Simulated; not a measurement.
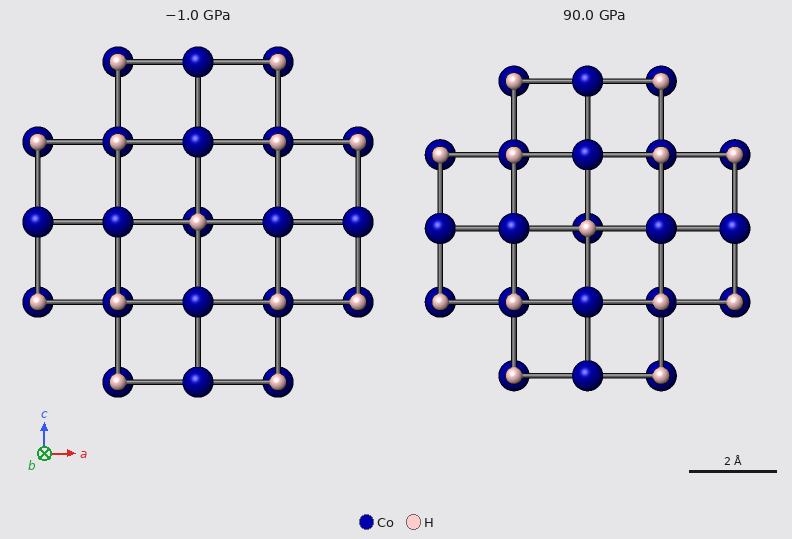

Solid CoH (set up in Fm-3m), relaxed (cell and atoms) at several target pressures. The picture shows the first and the last member. The picture is a ball-and-stick view of the conventional cell (4 times the calculation's cell), seen along the b axis. Lengths and directions refer to the drawn axes.

Computed with an electronic-structure code: DFT PBE, scalar-relativistic, plane waves, PAW. Settings: plane-wave cutoff 420 eV; k-point mesh 20 × 20 × 20; occupations gaussian; smearing width 0.1 eV; collinear spin; cell and atoms relaxed; force threshold 0.008 eV/Å.

```tsv
pressure (GPa)	volume (Å³/atom)	a (Å)
−1.0	6.372	3.708
0.0	6.340	3.702
1.0	6.312	3.696
4.0	6.226	3.679
12.0	6.028	3.640
25.0	?	?
50.0	5.379	3.504
90.0	4.962	3.411
```

**One row is withheld. What does the calculation give there?**

Murnaghan's form V = V₀(1 + B′P/B₀)^(−1/B′), with V₀ = 6.340 Å³ from the row at zero pressure, fits the other rows with B₀ = 214 GPa and B′ = 4.09 (largest miss 0.002 Å³). At 25.0 GPa it gives 6.340 × (1 + 4.09 × 25.0/214)^(−1/4.09) = 5.763 Å³ per atom. The calculation gives 5.760 Å³/atom (a = 3.585 Å). The estimate is 0.003 Å³/atom too high. From the first member to the last: Co–Co 2.622 → 2.412 Å, Co–H 1.854 → 1.706 Å.

The whole series:

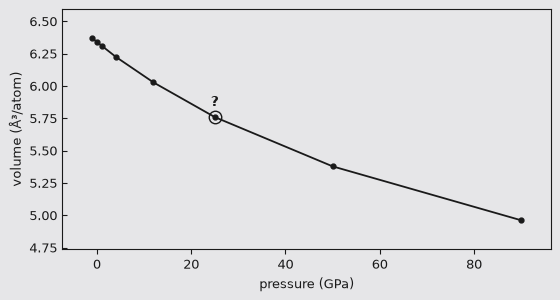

The cells carry a magnetic moment (1.2 to 0.9 μB per cell, summed over the sites, first to last member); only the order that this cell allows was tried.

Cost: 8 of the runs behind this (inputs of 2 atoms) took 20 to 38 s of wall time each (median 34 s), on one thread (processor not recorded). Of these: PBE cell relaxation, 38 s. The program was a development build.
